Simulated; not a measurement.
Take the following structure.

```
CELL_PARAMETERS angstrom
3.79895 0.00000 0.00000
0.00000 3.61339 0.00000
0.00000 0.00000 4.27896
ATOMIC_POSITIONS crystal
Ti 0.00000 0.50000 0.54484
Si 0.50000 0.50000 0.05666
Ti 0.00000 0.00000 0.04484
Si 0.50000 0.00000 0.55666
```

> Summarise the structure in words.

The material is TiSi. Space group Amm2 (No. 38), lattice base-centred orthorhombic. Content of the cell: 2 Ti, 2 Si (Z = 2). Ti is coordinated by eight Si and four Ti (2.62 to 2.90 Å to Si, 2.80 Å to Ti). Around each Si lie eight Ti in a distorted cubic arrangement at 2.62 to 2.90 Å. The bonds build a three-dimensional framework.

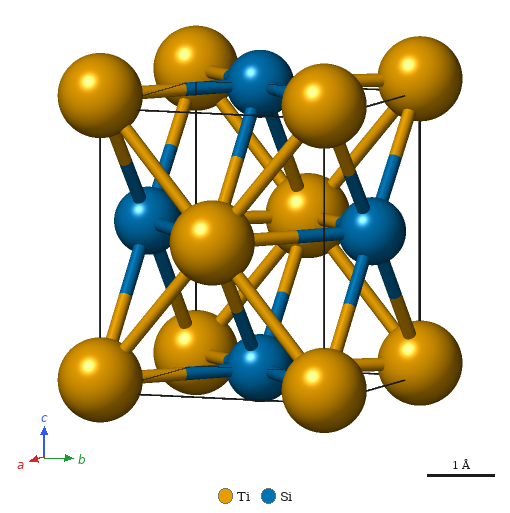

Ball-and-stick representation of a periodic structure, projected slightly off an axis. The wireframe shows the conventional unit cell.

It derives from a structure listed in the Materials Project. Earlier steps of the study may have refined or changed the cell and positions. It was the input of a calculation with the program.

Timing: a run of the PBE single point behind this (2 atoms in its input) took 1.6 s (wall time) on one thread of Arm Neoverse V2, with a peak memory of 0.29 GiB. The host was shared with other jobs. The program was a development build.
